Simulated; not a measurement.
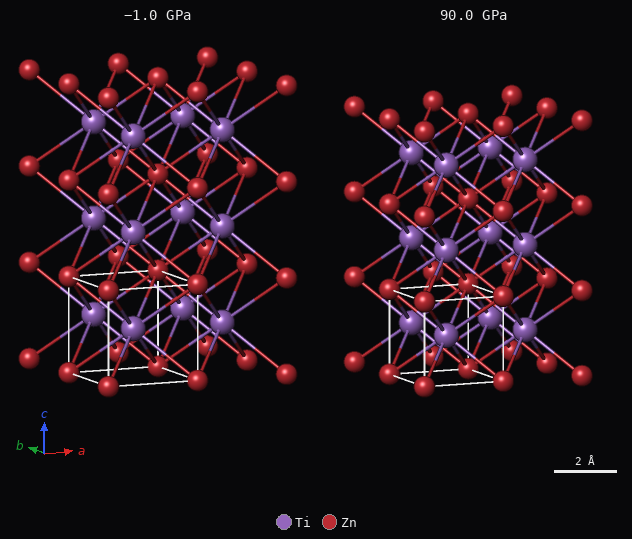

Solid TiZn (set up in Pm-3m), relaxed (cell and atoms) at several target pressures. The picture shows the first and the last member. Style: ball-and-stick. Shown: the cell of the calculation, repeated 2 × 2 × 3 with one cell outlined, slightly off an axis.

Computed with an electronic-structure code: DFT PBE, scalar-relativistic, plane waves, PAW. Set-up: plane-wave cutoff 420 eV; k-point mesh 14 × 14 × 14; occupations gaussian; smearing width 0.1 eV; no spin polarisation; cell and atoms relaxed; force threshold 0.008 eV/Å.

```tsv
pressure (GPa)	volume (Å³/atom)	a (Å)
−1.0	15.692	3.154
0.0	15.559	3.145
1.0	15.429	3.137
4.0	?	?
12.0	14.262	3.055
25.0	13.311	2.986
50.0	12.078	2.891
90.0	10.836	2.788
```

### One row is withheld. What does the calculation give there?

Murnaghan's form V = V₀(1 + B′P/B₀)^(−1/B′), with V₀ = 15.559 Å³ from the row at zero pressure, fits the other rows with B₀ = 118 GPa and B′ = 3.73 (largest miss 0.012 Å³). At 4.0 GPa it gives 15.559 × (1 + 3.73 × 4.0/118)^(−1/3.73) = 15.070 Å³ per atom. The calculation gives 15.050 Å³/atom (a = 3.111 Å). The estimate is 0.020 Å³/atom too high. From the first member to the last: Ti–Ti 3.154 → 2.788 Å, Ti–Zn 2.732 → 2.415 Å.

The whole series:

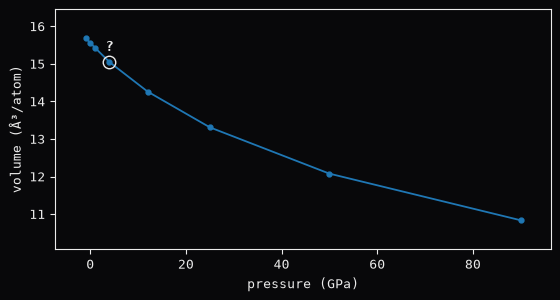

Cost: 8 of the runs behind this (inputs of 2 atoms) took 5.3 to 27 s of wall time each (median 8.8 s), on one thread of Arm Neoverse N1 (where recorded). Of these: PBE cell relaxation, 27 s. Launch command of the longest: `dft run input.yaml --threads 1 --pin off --max-ram 1331MiB --backend cpu --events-out ev --progress --plain --runs-dir out`. Some hosts were shared with other jobs. The program was a development build.
